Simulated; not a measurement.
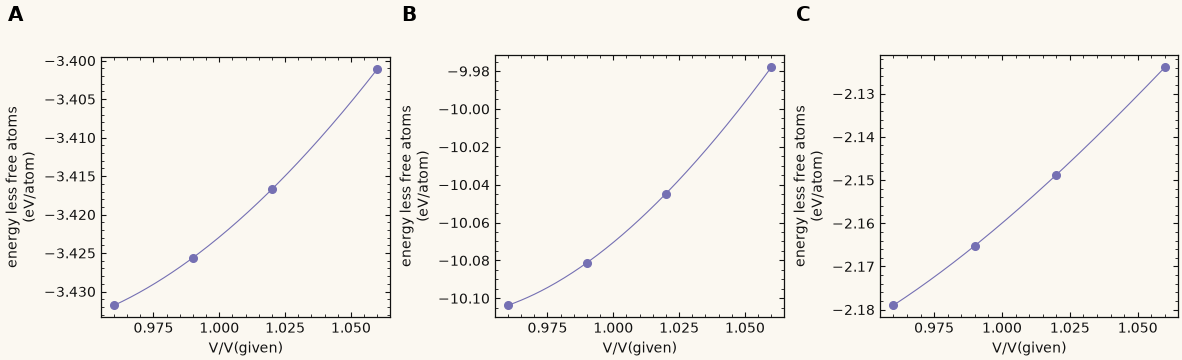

Each panel shows the energy less free atoms against V/V(given) for one of these solids: HfO₂, Fm-3m (No. 225), 11.2 Å³/atom; Li₃Sb, Fm-3m (No. 225), 17.6 Å³/atom; LiZn, Fd-3m (No. 227), 15.1 Å³/atom.

Calculation: periodic Kohn-Sham DFT of a crystal at fixed atoms, scaled to the stated factor times the given cell; pressure positive in compression, energy less spherical unpolarised free atoms. Level: LDA.

### Match the panels to the solids.

A is Li₃Sb (energy less free atoms from −3.4318 eV/atom to −3.4011 eV/atom); B is HfO₂ (energy less free atoms from −10.1037 eV/atom to −9.9780 eV/atom); C is LiZn (energy less free atoms from −2.1790 eV/atom to −2.1239 eV/atom).

For HfO₂, limits of the calculation: no spin-orbit coupling on heavy atoms; the volumes run don't bracket the minimum of the energy, so any equilibrium value is extrapolated.

For Li₃Sb, limits of the calculation: no spin-orbit coupling on heavy atoms; the volumes run don't bracket the minimum of the energy, so any equilibrium value is extrapolated.

For LiZn, limits of the calculation: the volumes run don't bracket the minimum of the energy, so any equilibrium value is extrapolated.

Run times: 12 timed runs behind this (inputs of 3 to 4 atoms) needed 13 to 25 s of wall time each (median 23 s), on one thread of Arm Neoverse V1 or Arm Neoverse V2. Launch command: `dft run input.yaml --threads 1 --pin off --max-ram 4096MiB --backend cpu --events-out ev --progress --plain --runs-dir out`. The hosts were shared, so the times are rough. The program was a development build.
